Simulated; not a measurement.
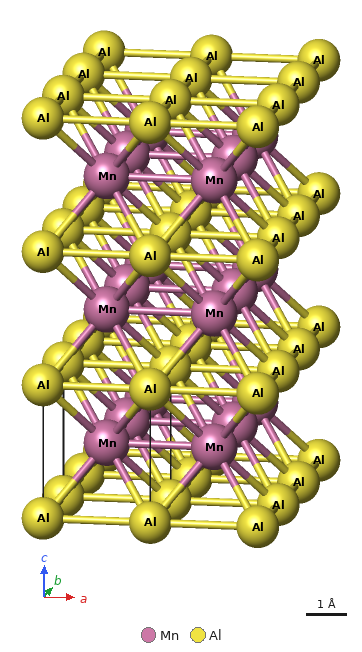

This is crystalline MnAl (set up in P4/mmm). Style: ball-and-stick. Shown: the cell of the calculation, repeated 2 × 3 × 3 with one cell outlined, slightly off an axis.

Computed with an electronic-structure code, DFT PBEsol, scalar-relativistic, plane waves, PAW. Set-up: plane-wave cutoff 420 eV; k-point mesh 16 × 16 × 12; occupations gaussian; smearing width 0.1 eV; collinear spin.

Now this is done to it. Equal strain along all axes, −2.0 %, is applied. Symmetry leaves the atoms no freedom, so this is a single point.

Input
```yaml
crystal:
  lattice:
    - [2.6784687464, 0.0, 0.0]
    - [0.0, 2.6784687464, 0.0]
    - [0.0, 0.0, 3.3404398399]
  atoms:
    - { symbol: Mn, position: [0.5, 0.5, 0.5], spin: 2.43 }
    - { symbol: Al, position: [0.0, 0.0, 0.0] }
basis:
  ecutwfc: 420
kpoints:
  mp_grid: { grid: [16, 16, 12] }
hamiltonian:
  xc: pbesol
scf:
  occupations: { method: gaussian, width: 0.1 }
output:
  forces: true
  stress: true
  eigenvalues: true
  populations: true
magnetization:
  spin_polarized: true
```

Predict the response.

Answer. The energy rises by 22.9 meV per atom. The pressure goes from 0.0 to 10.4 GPa. The principal stresses (compression positive) are 9.3 GPa along c and 10.9 GPa across it. All forces vanish by symmetry. The absolute magnetisation per cell goes from 2.41 to 2.29 μB (net moment 2.24 and 2.15 μB). It is metallic before and after. Among the bonded contacts that change: Mn–Mn 2.733 → 2.678 Å, Al–Al 2.733 → 2.678 Å, Al–Mn 2.577 → 2.525 Å. The space group stays P4/mmm (No. 123).

The changed structure in the same view:

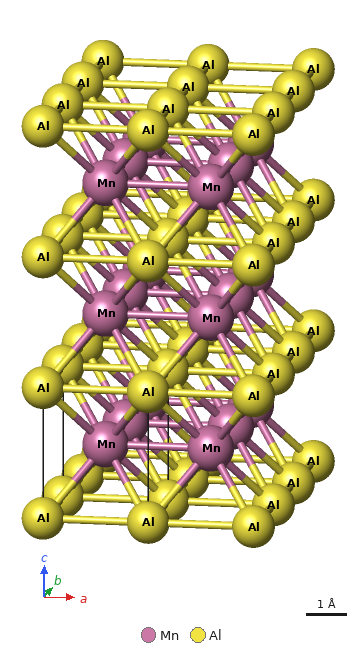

Timing: of two of the runs behind this (PBEsol single point; inputs of 2 atoms), the shorter took 17 s of wall time and the longer 29 s, on one thread (processor not recorded). The program was a development build.
